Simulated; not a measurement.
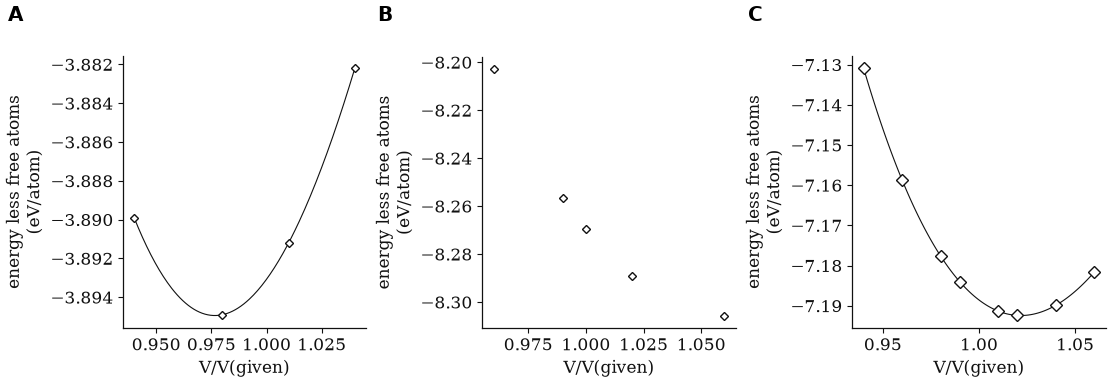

Each panel shows the energy less free atoms against V/V(given) for one of these solids: MoSe₂, R3m (No. 160), 20.2 Å³/atom; SrGaGeH, P3m1 (No. 156), 19.2 Å³/atom; TaP, I4_1/amd (No. 141), 15.8 Å³/atom.

Calculation: periodic Kohn-Sham DFT of a crystal at fixed atoms, scaled to the stated factor times the given cell; pressure positive in compression, energy less spherical unpolarised free atoms. Level: PBEsol.

Match the panels to the solids.

A is SrGaGeH (energy less free atoms from −3.8949 eV/atom to −3.8822 eV/atom); B is TaP (energy less free atoms from −8.3056 eV/atom to −8.2029 eV/atom); C is MoSe₂ (energy less free atoms from −7.1924 eV/atom to −7.1309 eV/atom, V0 20.66 Å³/atom, B0 128 GPa).

For MoSe₂, limits of the calculation: the atomic fractions, and in a volume scan the shape, are frozen while scaling, which makes layered, chain and framework solids too stiff.

For SrGaGeH, limits of the calculation: small gap, it may come from the mesh; the atomic fractions, and in a volume scan the shape, are frozen while scaling, which makes layered, chain and framework solids too stiff.

For TaP, limits of the calculation: no spin-orbit coupling on heavy atoms; the volumes run don't bracket the minimum of the energy, so any equilibrium value is extrapolated; the atomic fractions, and in a volume scan the shape, are frozen while scaling, which makes layered, chain and framework solids too stiff.

Time and hardware: 17 timed runs behind this (inputs of 3 to 4 atoms) took 3.6 to 18 min of wall time each (median 10 min), on one thread of various Arm Neoverse and Intel Xeon processors. Launch command: `dft run input.yaml --threads 1 --pin off --max-ram 4096MiB --backend cpu --events-out ev --progress --plain --runs-dir out`. The hosts were shared, so the times are rough. The program was a development build.
